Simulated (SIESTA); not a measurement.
# CO$_{2}$: 7 runs along one coordinate

System: CO$_{2}$ (I-42d, 6 atoms in the cell).
Method: Kohn-Sham DFT of a periodic cell, PBEsol, PseudoDojo 0.4 standard, converted to PSML, no spin polarisation (SIESTA 5.4.2).

The 7 runs differ only in the geometry, by an even scaling of the cell at fixed fractional positions. The structure derives from a Materials Project entry.

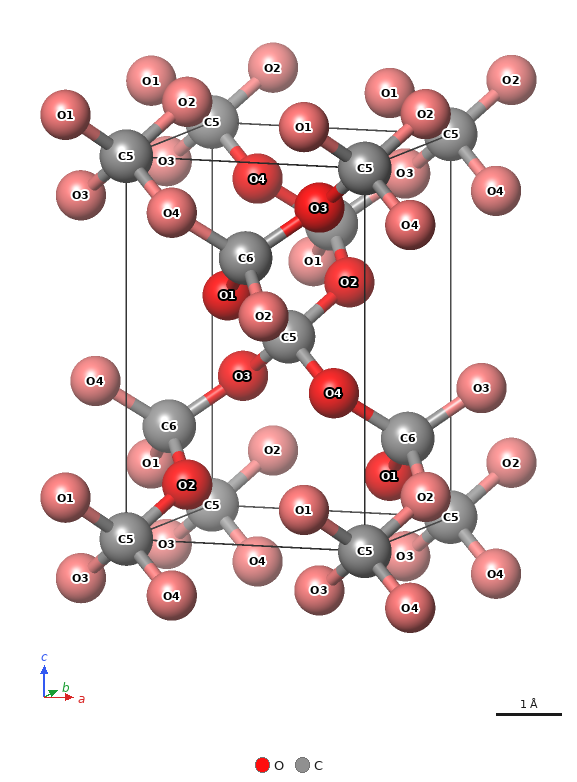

Figure 1. The structure of run 4 (ball-and-stick view of the cell 2 times as large as that of the calculation, set on its symmetry axes, seen slightly off an axis; neighbours outside the cell are drawn fainter; atoms are numbered from 1 in the order of the input). An atom can appear more than once, as a periodic image.

### Input of run 4
```
SystemName                      CO2
SystemLabel                     CO2
NumberOfSpecies                 2
NumberOfAtoms                   6
%block ChemicalSpeciesLabel
  1   8 O
  2   6 C
%endblock ChemicalSpeciesLabel

LatticeConstant                 1.0 Ang
%block LatticeVectors
    -1.9747270000     1.9747270000     3.0140580000
     1.9747270000    -1.9747270000     3.0140580000
     1.9747270000     1.9747270000    -3.0140580000
%endblock LatticeVectors
AtomicCoordinatesFormat         Fractional
%block AtomicCoordinatesAndAtomicSpecies
     0.8750000000     0.9597980000     0.5847980000  1  O
     0.3750000000     0.2902020000     0.4152020000  1  O
     0.0402020000     0.6250000000     0.9152020000  1  O
     0.7097980000     0.1250000000     0.0847980000  1  O
     0.0000000000     0.0000000000     0.0000000000  2  C
     0.7500000000     0.2500000000     0.5000000000  2  C
%endblock AtomicCoordinatesAndAtomicSpecies

%block kgrid.MonkhorstPack
    9   0   0  0.0
    0   9   0  0.0
    0   0   9  0.0
%endblock kgrid.MonkhorstPack
XC.Functional                   GGA
XC.Authors                      PBEsol
PAO.BasisSize                   DZP
PAO.EnergyShift                 0.003 Ry
Mesh.Cutoff                     800 Ry
OccupationFunction              FD
ElectronicTemperature           0.05 eV
MaxSCFIterations                120
SCF.MustConverge                false
SCF.Mixer.Method                Pulay
SCF.Mixer.Weight                0.25
SCF.Mixer.History               8
SCF.DM.Tolerance                5.0e-05
SCF.H.Tolerance                 1.0e-03 eV
WriteForces                     true
Charge.Mulliken                 end
Charge.Hirshfeld                end
Charge.Voronoi                  end
SaveRho                         true
SaveElectrostaticPotential      true
```

Command:
```bash
siesta < CO2.fdf > CO2.out 2>&1
```

Run 6 has the same physical settings and fractional positions; its lattice vectors (Å) are:
```
  -2.000713    2.000713    3.053721
   2.000713   -2.000713    3.053721
   2.000713    2.000713   -3.053721
```

### Results, with one run withheld

```csv
run,volume per atom (Å³),"free energy per atom, from the lowest run given (meV)",pressure (GPa),gap on the mesh (eV)
1,7.366,17.05,15.17,7.79
2,7.522,5.50,8.62,7.69
3,7.679,0.00,2.70,7.60
4,7.836,0.03,−2.67,7.50
5,7.992,5.05,−7.47,7.41
6,8.149,?,?,?
7,8.306,27.97,−15.68,7.17
```

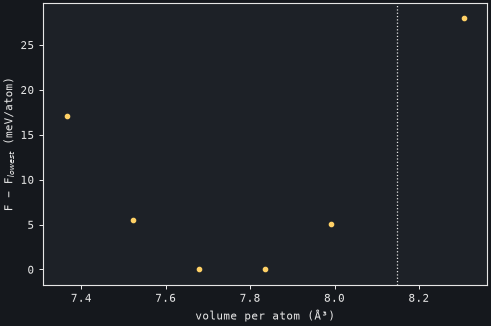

Figure 2. Free energy per atom of the runs given; the dotted line marks run 6.

Fit the runs given and predict run 6.

A cubic polynomial in V^(−2/3) (the Birch–Murnaghan form), fitted to the 6 runs given, misses them by at most 0.02 meV per atom. With x = V^(−2/3) − 0.25484 Å⁻², it reads F = −0.59543 − 174.03 x + 2.2112e+05 x² + 1.4545e+05 x³ (meV per atom). At run 6 it gives 14.50 meV per atom, and the run itself gives 14.50. The slope of the fit gives a pressure −dF/dV of −11.78 GPa there, and the run prints −11.78 GPa. The fit has its minimum at 7.755 Å³ per atom, where V d²F/dV² gives 265 GPa. Cell shape and fractional positions are held, so this is the stiffness under even scaling; the relaxed bulk modulus wasn't computed. The gap on the mesh goes, without turning, from 7.79 eV in run 1 to 7.17 eV in run 7; run 6 has 7.31 eV. These are gaps of this functional on this mesh, which can miss the band edges; they aren't the measured gap.

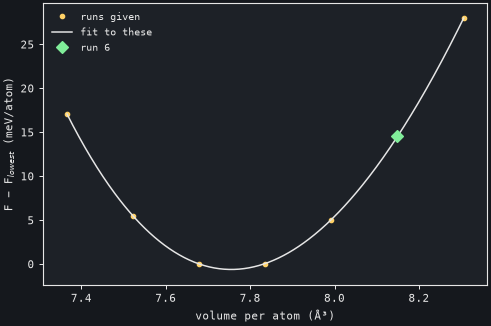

Figure 3. The fit and the withheld run.

### Some lines of the output (run 6)
```
[...]
outcell: Cell volume (Ang**3)        :     48.8944
stepf: Fermi-Dirac step function
siesta: Etot    =     -2113.304334
siesta: FreeEng =     -2113.304334
        iscf     Eharris(eV)        E_KS(eV)     FreeEng(eV)     dDmax    Ef(eV) dHmax(eV)
siesta: E_KS(eV) =            -2116.7242
siesta: E_KS - E_eggbox =     -2116.7242
siesta: Etot    =     -2116.724176
siesta: FreeEng =     -2116.724176
siesta:         Fermi =      -6.710289
siesta: Cell volume =         48.894394 Ang**3
    Orbital volume contribution        =           2.292066 eV
```

Notes: Points of doubt noted for this run: mulliken charges of long orbitals. With a small basis of atomic orbitals these values can differ much from converged plane-wave results.

Timing: 7 timed runs behind this (PBEsol single point; inputs of 6 atoms) took 66 to 85 s of wall time each (median 73 s), on one thread of Arm Neoverse V2. Launch command of the longest: `siesta CO2.fdf > CO2.out 2>&1`. The hosts were shared, so the times are rough.
